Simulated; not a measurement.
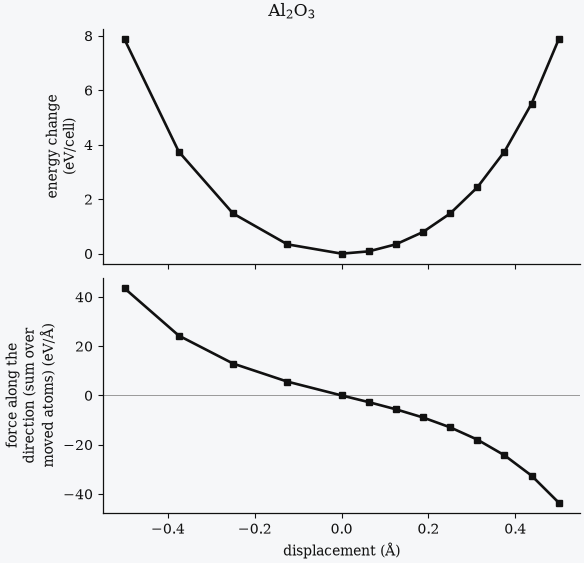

Plotted: energy change and force along the direction (sum over moved atoms) against displacement for Al₂O₃, space group R-3c (No. 167).

Structure:
```
CELL_PARAMETERS angstrom
2.40435 1.38815 4.37448
-2.40435 1.38815 4.37448
0.00000 -2.77631 4.37448
ATOMIC_POSITIONS crystal
Al 0.85215 0.85215 0.85215
Al 0.64785 0.64785 0.64785
Al 0.14785 0.14785 0.14785
Al 0.35215 0.35215 0.35215
O 0.05618 0.44382 0.75000
O 0.75000 0.05618 0.44382
O 0.44382 0.75000 0.05618
O 0.94382 0.55618 0.25000
O 0.25000 0.94382 0.55618
O 0.55618 0.25000 0.94382
```

How it was computed, with an electronic-structure code: all atoms of one element of a crystal moved along a line, all else fixed, by plane-wave density functional theory with PAW datasets, free energies less that of the undisturbed cell; scalar-relativistic. Level: PBE, no spin polarisation.

```json
{"setting": "wave cutoff", "value": "420 eV"}
{"setting": "k mesh", "value": "6×6×6"}
{"setting": "occupations", "value": "Gaussian"}
{"setting": "smearing width", "value": "0.05 eV"}
{"setting": "k shift", "value": "(0, 0, 0) (mesh steps)"}
{"setting": "start", "value": "relaxed"}
{"setting": "moved element", "value": "O"}
{"setting": "direction", "value": "(0.4973, -0.7407, 0.4518) (Cartesian unit vector)"}
```

The points at displacement −0.375, −0.125, 0.25 and 0.5 follow from computed ones by symmetry.

> Is the starting structure at a minimum along this coordinate?

Yes: the energy rises on both sides of the starting structure, which is therefore a minimum along this path.

> What does the force along the direction (sum over moved atoms) do across the range?

It falls from 43.5 eV/Å at displacement −0.5000 Å to −43.5 eV/Å at 0.5000 Å, and changes sign near 0.00 Å.

> What does the calculation give for the harmonic force constant k (E = k x²/2 near the start)?

42.8 eV/Å².

Timing: 9 of the runs behind this (PBE single point; inputs of 10 atoms) needed 2.5 to 9.2 s of wall time each (median 7.1 s), on 2 threads of Arm Neoverse V2 or Intel Xeon 6975P-C (Granite Rapids). Launch command: `dft run input.yaml --threads 2 --pin off --max-ram 5120MiB --backend cpu --events-out ev --progress --plain --runs-dir out`. The hosts were shared with other jobs. The program was a development build.
